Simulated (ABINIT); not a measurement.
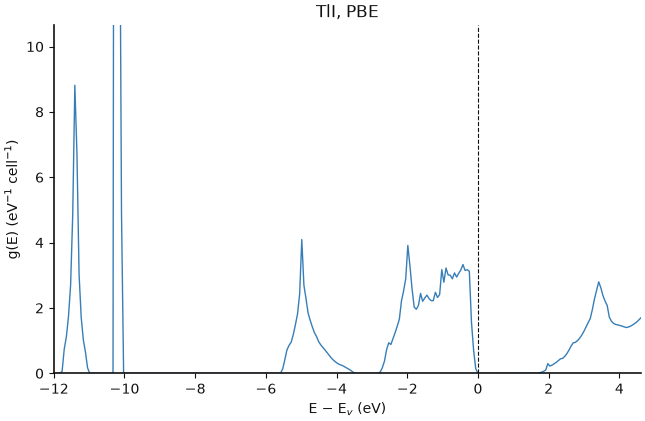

Density of states. Energies are counted from the top of the valence band.

This input was run:

```
ndtset 2

pp_dirpath "./"
pseudos "Tl.upf, I.upf"

acell 4.198 4.198 4.198 Angstrom
rprim
     1.0000000000     0.0000000000     0.0000000000
     0.0000000000     1.0000000000     0.0000000000
     0.0000000000     0.0000000000     1.0000000000
ntypat 2
znucl 81 53
natom 2
typat 1 2
xred
     0.0000000000     0.0000000000     0.0000000000
     0.5000000000     0.5000000000     0.5000000000

ecut 35.0

ixc 11
vdw_xc 6

occopt 5
tsmear 0.05 eV

nstep 100

iomode 3
prtwf 0
prteig 0
prtebands 0
enunit 1
prtvol 2
prtden1 1

kptopt1 1
ngkpt1 6 6 6
nshiftk1 1
shiftk1 0.0 0.0 0.0
nband1 14
tolvrs1 1.0e-10

iscf2 -3
getden2 1
nband2 16
nbdbuf2 2
tolwfr2 1.0e-10
kptopt2 1
ngkpt2 8 8 8
nshiftk2 1
shiftk2 0.0 0.0 0.0
prtdos2 2
dosdeltae2 0.02 eV
```

System: CsCl-type TlI, space group Pm-3m (No. 221), 2 atoms in the cell.

ABINIT 10.8.3 (patched build); PBE with D3 dispersion, PseudoDojo NC SR PBE v0.4.1 standard, no spin polarisation, no spin-orbit coupling, 6×6×6 k mesh in the self-consistent step, 952 eV cutoff, cold smearing of 0.05 eV.

### Metal or insulator, going by the density of states?

There is a gap; over the k points computed it is 1.62 eV.

The density of states was taken on a 8×8×8 mesh. Spin-orbit coupling is left out, which matters for Tl and I.

Time and hardware: the ABINIT run behind this (2 atoms in its input) took 81 s (wall time) on one thread of Arm Neoverse V1. The command was `abinit run.abi > log 2>&1`. The host was shared with other jobs, which can slow a run.
